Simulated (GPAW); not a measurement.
TiO2

```
CELL_PARAMETERS angstrom
2.99466 0.00000 0.00000
-1.49733 2.59345 0.00000
0.00000 0.00000 20.94463
ATOMIC_POSITIONS crystal
Ti 0.00000 0.00000 0.00000
Ti 0.66667 0.33333 0.33333
Ti 0.33333 0.66667 0.66667
O 0.33333 0.66667 0.04620
O 0.00000 0.00000 0.37953
O 0.66667 0.33333 0.71287
O 0.33333 0.66667 0.28713
O 0.00000 0.00000 0.62047
O 0.66667 0.33333 0.95380
```

Space group R-3m; a cell that goes back to a database of computed crystals (as listed there, or changed since), not necessarily the ambient phase.

The calculation used Kohn-Sham DFT of a periodic cell, PBE, GPAW PAW data sets (gpaw-data 1.2.1) in GPAW 26.7.0.

Predict the valence pseudo-density between the atoms.

Ti–O (1.98 Å): the density is about 0.71 e/Å³ at the midpoint.

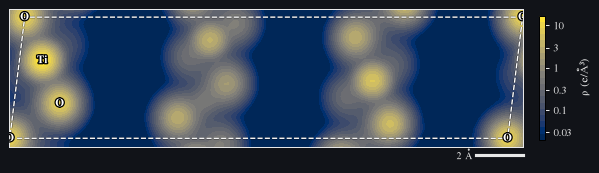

Computed valence pseudo-density on the (111) plane of the conventional cell. Atoms just off the plane (Ti, 0.4 Å away and O, 0.4 Å away) can leave unmarked features too.

Timing: a run of the PBE single point behind this (3 atoms in its input) needed 12 min of wall time on one thread of Intel Xeon at 2.7 GHz. The host was shared, so the time is rough.
